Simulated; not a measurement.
WSe₂: geometry relaxation (part 2 of 2)

The same run, continued: WSe₂ (slab, 3 atoms in the cell); DFT PBE+D3(BJ), scalar-relativistic, plane waves, PAW, no spin polarisation; cutoff 420 eV, 12×12×1 k-mesh, Gaussian smearing of 0.02 eV. The structure derives from an entry of the Crystallography Open Database. It belongs to a series of runs on one base structure; here: biaxial strain -0.040, atoms relaxed.

Geometry of the input (Å; fractional positions):
```
3.1541  0.0000  0.0000
-1.5771  2.7315  0.0000
0.0000  0.0000  32.7375
Se 0.3333  0.6667  0.4485
W  0.6667  0.3333  0.5000
Se 0.3333  0.6667  0.5515
```

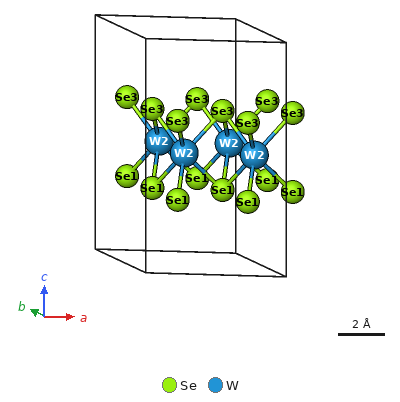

**Figure 1.** The geometry at step 2 of the log (ball-and-stick view of the 2 × 2 repeat of the cell, with the vacuum cut short, seen slightly off an axis; bonded neighbours outside the cell are drawn too; atoms are numbered from 1 in the order of the input).

What the program printed, continued:
```
SCF iter   1: F=—  HF=-21325.512982 eV  |F-HF|=—  |Δ(HF+E_count)|=         —  Δρ=1.85e-3  dr2=1.79e-2  ethr=4.73e-4  ⟨swp⟩=4.3  Hψ=1294  notcnv=0  defer=19
preconditioner: auto → Resta (q_TF=auto, 2.017 Å⁻¹)  ε∞=2.1  [insulator: Δε(μ)=1.442 eV  Ē_g=9.086 eV  σ=0.020 eV  W_gap=1.00  n_scr=20 (ndim 8)  ℏωp=9.4 eV  f_vac=0.778  D(μ)=0.00/eV (n_scr^D=0)  ε∞_Penn≈2.1  vacuum switching on, ρ_ref=6.0e-3 e/Å³]
SCF iter   2: F=—  HF=-21325.511280 eV  |F-HF|=—  |Δ(HF+E_count)|=   1.70e-3  Δρ=1.38e-3  dr2=1.87e-2  ethr=3.89e-5  ⟨swp⟩=4.2  Hψ=1167  notcnv=0  defer=19
SCF iter   3: F=—  HF=-21325.508969 eV  |F-HF|=—  |Δ(HF+E_count)|=   2.31e-3  Δρ=5.72e-4  dr2=1.59e-3  ethr=3.89e-5  ⟨swp⟩=3.0  Hψ=908  notcnv=0  defer=19
SCF iter   4: F=—  HF=-21325.508721 eV  |F-HF|=—  |Δ(HF+E_count)|=   2.48e-4  Δρ=1.32e-4  dr2=4.76e-5  ethr=3.46e-6  ⟨swp⟩=3.9  Hψ=916  notcnv=0  defer=19
SCF iter   5: F=-21325.508707 eV  HF=-21325.508709 eV  |F-HF|=1.70e-6  |Δ(HF+E_count)|=   1.27e-5  Δρ=3.90e-5  dr2=5.19e-6  ethr=8.06e-8  ⟨swp⟩=32.6  Hψ=8216  notcnv=0
SCF 3 converged in 5 iterations: F = -21325.508707 eV  dr2 = 5.19e-6
relax step   3: F+E_penalty+E_count = -21325.50870706 eV  Δ(F+E_penalty+E_count) = -3.626e-2 eV  max|allowed force component| = 5.130e-2 eV/Å  Δτ_max = 0.0491 Å  (5 SCF iters, dr2 threshold 3.71e-5 eV, accepted)
SCF iter   1: F=—  HF=-21325.508941 eV  |F-HF|=—  |Δ(HF+E_count)|=         —  Δρ=8.97e-5  dr2=4.10e-5  ethr=1.27e-6  ⟨swp⟩=2.3  Hψ=1063  notcnv=0  defer=19
preconditioner: auto → Resta (q_TF=auto, 2.017 Å⁻¹)  ε∞=2.1  [insulator: Δε(μ)=1.423 eV  Ē_g=9.092 eV  σ=0.020 eV  W_gap=1.00  n_scr=20 (ndim 8)  ℏωp=9.4 eV  f_vac=0.778  D(μ)=0.00/eV (n_scr^D=0)  ε∞_Penn≈2.1  vacuum switching on, ρ_ref=6.0e-3 e/Å³]
SCF iter   2: F=—  HF=-21325.508866 eV  |F-HF|=—  |Δ(HF+E_count)|=   7.55e-5  Δρ=6.63e-5  dr2=4.69e-5  ethr=8.91e-8  ⟨swp⟩=3.8  Hψ=1000  notcnv=0  defer=19
SCF iter   3: F=—  HF=-21325.508860 eV  |F-HF|=—  |Δ(HF+E_count)|=   5.90e-6  Δρ=2.45e-5  dr2=3.07e-6  ethr=8.91e-8  ⟨swp⟩=2.9  Hψ=804  notcnv=0  defer=19
SCF iter   4: F=-21325.508859 eV  HF=-21325.508859 eV  |F-HF|=1.62e-8  |Δ(HF+E_count)|=   5.88e-7  Δρ=5.40e-6  dr2=4.85e-8  ethr=3.58e-10  ⟨swp⟩=23.2  Hψ=6256  notcnv=0
SCF 4 converged in 4 iterations: F = -21325.508859 eV  dr2 = 4.85e-8
relax step   4: F+E_penalty+E_count = -21325.50885915 eV  Δ(F+E_penalty+E_count) = -1.521e-4 eV  max|allowed force component| = 1.766e-3 eV/Å  Δτ_max = 0.0028 Å  (4 SCF iters, dr2 threshold 1.64e-7 eV, accepted)
iter 1 solved again at ethr=1.04e-10 eV; its pass at ethr=3.10e-3 eV (dr2=4.76e-8 eV) is discarded
SCF iter   1: F=—  HF=-21325.508825 eV  |F-HF|=—  |Δ(HF+E_count)|=         —  Δρ=5.36e-6  dr2=4.78e-8  ethr=1.04e-10  ⟨swp⟩=1.0  Hψ=1520  notcnv=0
preconditioner: auto → Resta (q_TF=auto, 2.017 Å⁻¹)  ε∞=2.1  [insulator: Δε(μ)=1.423 eV  Ē_g=9.091 eV  σ=0.020 eV  W_gap=1.00  n_scr=20 (ndim 8)  ℏωp=9.4 eV  f_vac=0.778  D(μ)=0.00/eV (n_scr^D=0)  ε∞_Penn≈2.1  vacuum switching on, ρ_ref=6.0e-3 e/Å³]
SCF iter   2: F=-21325.508859 eV  HF=-21325.508859 eV  |F-HF|=1.28e-8  |Δ(HF+E_count)|=   3.45e-5  Δρ=2.72e-6  dr2=1.20e-8  ethr=1.04e-10  ⟨swp⟩=16.1  Hψ=4655  notcnv=0
SCF 5 converged in 2 iterations: F = -21325.508859 eV  dr2 = 1.20e-8
relax step   5: F+E_penalty+E_count = -21325.50885916 eV  Δ(F+E_penalty+E_count) = -7.185e-9 eV  max|allowed force component| = 1.744e-3 eV/Å  Δτ_max = 0.0000 Å  (2 SCF iters, accepted)
NSCF: frozen V_eff on 25 k-points
WARN: The input density's exchange-correlation potential varies sharply where the density is thin. Do not read a vacuum level from v_tot or v_xc, or from such a field of the output density. On a cell that repeats whose density bears no net charge and no dipole along the vacuum's axis use v_es (v_loc + v_h of the components); under efield.dipole_correction with no amplitude use v_es + v_field, which holds any external_charges[].barrier, or the levels of the report's work_function block, which leave it out; under a non-zero efield.amplitude the vacuum is tilted and has no level; on a cell that repeats and bears such a dipole with no correction it is tilted too, and efield.dipole_correction with no amplitude gives each side of its ramp a level where efield: is served; in a cell that repeats whose density bears a net charge (total_charge, or a fill off its count) it is curved and has none; of a slab under crystal.periodic whose density bears no net charge use v_es, which has a level on each side, short of where the two are joined; of another it falls or rises all the way out and has none; of a slab beside external_charges read slab_vacuum_level instead, which it has where they leave it neutral. The grid or the basis barely resolves most such structure, and the values can differ between equally converged runs; as a rule a tighter scf.convergence.dr2_threshold does not remove it. Where the density itself ripples (under the LDA too) a higher basis.ecutwfc lessens it. The files hold the spikes' plane waves up to the density's cutoff. Files: v_tot and the like, and their columns of v_z.tsv (output.write_potential); v_xc and the like, and their columns of v_comp_z.tsv (output.write_potential_components); where files of the output density stand in their place, no point of their own thin density is over the threshold below, and this is of outcome.potential() and, of a run that writes arrays (npy), the arrays of these names. Measured: with its Gaussian average of σ = 0.25 Å subtracted twice, the exchange-correlation potential is over 0.1 eV at 4 of the grid points where the equally averaged density (valence and model cores) is under 1e-3 e/Å³, and 0.101 eV at the most among them, at an averaged density of 1.1e-8 e/Å³. See output.write_potential in the manual, Limitations
SCF converged after 2 iterations
Free energy (F): -21325.508859 eV
Harris-Foulkes:  -21325.508859 eV  (|F-HF|=1.28e-8)
Internal energy: -21325.508859 eV  (E = F + TS)
E sigma→0 (E₀):  -21325.508859 eV
Fermi energy:    -4.210404 eV
--- Per-component energies (eV) ---
  E_band       = -1650.187832
  E_kinetic    = 693.277169
  E_local      = -147937.485636  (includes V_loc(G=0)·N_el)
  E_nonlocal   = -1190.034074
  E_hartree    = 73455.196956
  E_xc         = -477.955017
  E_vxc        = -438.644079  (∫ρ·V_xc dr)
  E_paw        = -12385.484940  (= ΣΔE_a)
  E_vpaw       = 312.295966  (= ΣTr[D̂ρ^β])
  E_aug_tail   = -0.001243  (compensation charges beyond the density's cutoff)
  E_ewald      = 66518.065892
  E_disp       = -1.087967  (pairwise vdW)
  E_smearing   = -0.000000  (= −TS)
  E_closure    = 0.000000  (closes the sum)
  Σ components = -21325.508859   (vs F -21325.508859, Δ=0.00e0)
--- Forces (eV/Å), atoms counted from 1 ---
  atom   1  Se     0.00000000     0.00000000    -0.00174353
  atom   2  W     -0.00000000     0.00000000     0.00000000
  atom   3  Se     0.00000000     0.00000000     0.00174353
  max |Σ_I F_I| component: 1.85e-17 eV/Å
--- 2D stress c σ (N/m, compression-positive) ---
        7.096113       0.000000       0.000000
        0.000000       7.096113       0.000000
        0.000000       0.000000       0.000000
  P = ½ c Tr σ = 7.0961 N/m
--- Band table (eV; the first three rows and the last of 19) ---
  k-point 0: bands = ["-78.7131", "-52.4752", "-52.4752", "-52.4747", "-52.4747", "-52.4464", "-52.4464", "-52.4454", "-52.4454", "-52.4363", "-52.4350", "-43.0973", "-42.8105", "-42.8105", "-20.1259", "-18.9424", "-11.5777", "-7.6838", "-6.8908", "-6.8908", "-5.8675", "-5.6419", "-5.6419", "-1.5053 (-1.5053°)", "-1.5053 (-1.5053°)", "-1.4531", "-1.4531", "-0.6360"]
  k-point 1: bands = ["-78.7118", "-52.4752", "-52.4748", "-52.4747", "-52.4743", "-52.4465", "-52.4464", "-52.4457", "-52.4455", "-52.4361", "-52.4347", "-43.0923", "-42.8351", "-42.8162", "-20.0034", "-18.8729", "-11.4182", "-7.8192", "-7.2412", "-6.7674", "-5.8507", "-5.8446", "-5.7640", "-2.0563", "-1.8075 (-1.8075°)", "-1.6141 (-1.6141°)", "-1.3238", "-0.3819"]
  k-point 2: bands = ["-78.7084", "-52.4751", "-52.4750", "-52.4734", "-52.4729", "-52.4469", "-52.4466", "-52.4465", "-52.4456", "-52.4355", "-52.4340", "-43.0788", "-42.9019", "-42.8316", "-19.6500", "-18.6724", "-10.9755", "-8.1991", "-8.0935", "-6.4295", "-6.3321", "-6.2202", "-5.8725", "-2.9063", "-2.0893", "-1.9628", "-0.9447", "0.0437"]
  k-point 18: bands = ["-78.6918", "-52.4723", "-52.4707", "-52.4706", "-52.4704", "-52.4492", "-52.4487", "-52.4475", "-52.4470", "-52.4326", "-52.4307", "-43.0759", "-43.0441", "-43.0136", "-17.3449", "-17.2627", "-10.6349", "-10.4699", "-9.5522", "-8.6479", "-8.5583", "-7.6114", "-4.9218", "-2.6438", "-2.4663", "-1.2254", "0.5992", "0.7291"]
  ° read free of the cell's end (the report's vacuum.weakly_bound_levels)
--- Relaxed structure (5 steps of the walk, 5 accepted, 0 SCFs on fresh bases) ---
  F+E_penalty+E_count = -21325.50885916 eV   max|allowed force component| = 1.744e-3 eV/Å
  cell:  # Å, volume = 282.0505 Å³
    - [3.154100030290146, -2.886750589722966e-11, 0.0]
    - [-1.577050015120073, 2.7315307523229673, 0.0]
    - [0.0, 0.0, 32.7374894635]
  atoms:
    - { symbol: Se, position: [0.33333333333333326, 0.6666666666666665, 0.4469746889615499] }
    - { symbol: W, position: [0.6666666666666666, 0.33333333333333326, 0.4999999999999999] }
    - { symbol: Se, position: [0.33333333333333326, 0.6666666666666665, 0.5530253110384498] }
```

Trajectory as extended XYZ (Å, eV, eV/Å), 5 frames, from step=1 to step=5:
```
3
Lattice="3.1541 0.0000 0.0000 -1.5771 2.7315 0.0000 0.0000 0.0000 32.7375" Properties=species:S:1:pos:R:3:forces:R:3 step=1 energy=-21325.45978
Se    0.0000    1.8210   14.6841    0.0000   0.0000  -0.9783
W     1.5771    0.9105   16.3687    0.0000   0.0000   0.0000
Se    0.0000    1.8210   18.0534    0.0000   0.0000   0.9783
3
Lattice="3.1541 0.0000 0.0000 -1.5771 2.7315 0.0000 0.0000 0.0000 32.7375" Properties=species:S:1:pos:R:3:forces:R:3 step=2 energy=-21325.47245
Se    0.0000    1.8210   14.5865    0.0000   0.0000   0.7704
W     1.5771    0.9105   16.3687    0.0000   0.0000   0.0000
Se    0.0000    1.8210   18.1509    0.0000   0.0000  -0.7704
3
Lattice="3.1541 0.0000 0.0000 -1.5771 2.7315 0.0000 0.0000 0.0000 32.7375" Properties=species:S:1:pos:R:3:forces:R:3 step=3 energy=-21325.50871
Se    0.0000    1.8210   14.6356    0.0000   0.0000  -0.0513
W     1.5771    0.9105   16.3687    0.0000   0.0000   0.0000
Se    0.0000    1.8210   18.1019    0.0000   0.0000   0.0513
3
Lattice="3.1541 0.0000 0.0000 -1.5771 2.7315 0.0000 0.0000 0.0000 32.7375" Properties=species:S:1:pos:R:3:forces:R:3 step=4 energy=-21325.50886
Se    0.0000    1.8210   14.6328    0.0000   0.0000  -0.0018
W     1.5771    0.9105   16.3687    0.0000   0.0000   0.0000
Se    0.0000    1.8210   18.1047    0.0000   0.0000   0.0018
3
Lattice="3.1541 0.0000 0.0000 -1.5771 2.7315 0.0000 0.0000 0.0000 32.7375" Properties=species:S:1:pos:R:3:forces:R:3 step=5 energy=-21325.50886
Se    0.0000    1.8210   14.6328    0.0000   0.0000  -0.0017
W     1.5771    0.9105   16.3687    0.0000   0.0000   0.0000
Se    0.0000    1.8210   18.1047    0.0000   0.0000   0.0017
```

Key numbers:

```tsv
quantity	value
outcome	converged
electrons treated	46
free energy	−21325.5089 eV
vacuum level above the Fermi level, top face	4.21 eV
vacuum level above the Fermi level, bottom face	4.21 eV
Fermi energy	−4.210 eV
gap on the k-point mesh	1.42 eV
gap on the band path	1.42 eV
final volume	282.05 Å³
vacuum level above the Fermi level (upper face)	4.21 eV
largest force (length of the vector) at the end	0.002 eV/Å
hardware	2 threads of Intel Xeon (Granite Rapids), 32 GiB of memory available, shared host
wall time	24 s (CPU time 46 s)
peak memory	0.59 GiB
```

The program warns: the SCF threshold is looser than advised for the printed stress; the exchange-correlation potential is rough where the density is thin. Spin–orbit coupling is left out, which matters for W.
